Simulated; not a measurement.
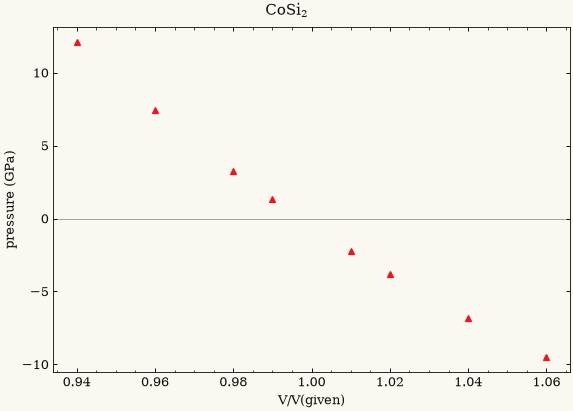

Method: periodic Kohn-Sham DFT of a crystal at fixed atoms, scaled to the stated factor times the given cell; pressure positive in compression. Level: PBE, collinear spin. The state reached is without moments.

- method: all-electron PAW
- relativity: scalar
- k mesh: 11×11×11
- occupations: Fermi–Dirac
- smearing width: 0.05 eV
- nucleus: Gaussian

Structure:
```yaml
crystal:
  lattice:
    - [0.00000, 2.68250, 2.68250]
    - [2.68250, 0.00000, 2.68250]
    - [2.68250, 2.68250, 0.00000]
  atoms:
    - { symbol: Co, position: [0.00000, 0.00000, 0.00000] }
    - { symbol: Si, position: [0.25000, 0.25000, 0.25000] }
    - { symbol: Si, position: [0.75000, 0.75000, 0.75000] }
```

Pressure against V/V(given) for CoSi₂, space group Fm-3m (No. 225).

V(given) is 12.87 Å³/atom.

The pressure falls from 12.1 GPa at V/V(given) 0.94 to −9.5 GPa at 1.06, and changes sign near 1.00. The volume at zero pressure from a fit of the pressures is 12.8 Å³/atom. The bulk modulus from that fit is 179 GPa.

Caveats: the moment on Co can depend on the start.

One of the inputs:
```
crystal:
  lattice:
    - [0.0, 2.6914120256, 2.6914120256]
    - [2.6914120256, 0.0, 2.6914120256]
    - [2.6914120256, 2.6914120256, 0.0]
  atoms:
    - { symbol: Co, position: [0.0, 0.0, 0.0], spin: 2.0 }
    - { symbol: Si, position: [0.25, 0.25, 0.25] }
    - { symbol: Si, position: [0.75, 0.75, 0.75] }
magnetization:
  spin_polarized: true
kpoints:
  mp_grid: { grid: [11, 11, 11] }
scf:
  occupations: { method: fermi_dirac, width: 0.05 }
hamiltonian:
  xc: pbe
  pseudopotentials: { kind: all_electron, datasets: crystal }
output:
  forces: true
  stress: true
  eigenvalues: true
  efg: { contact_densities: true }
```

Run as:
```bash
dft run input.yaml --threads 1 --pin off --max-ram 4096MiB --backend cpu --events-out ev --progress --plain --runs-dir out
```

Run times: 8 timed runs behind this (inputs of 3 atoms) needed 12 to 25 s of wall time each (median 15 s), on one thread of Intel Xeon 6975P-C (Granite Rapids) or Intel Xeon Platinum 8581C (Emerald Rapids). The hosts were shared, so the times are rough. The program was a development build.
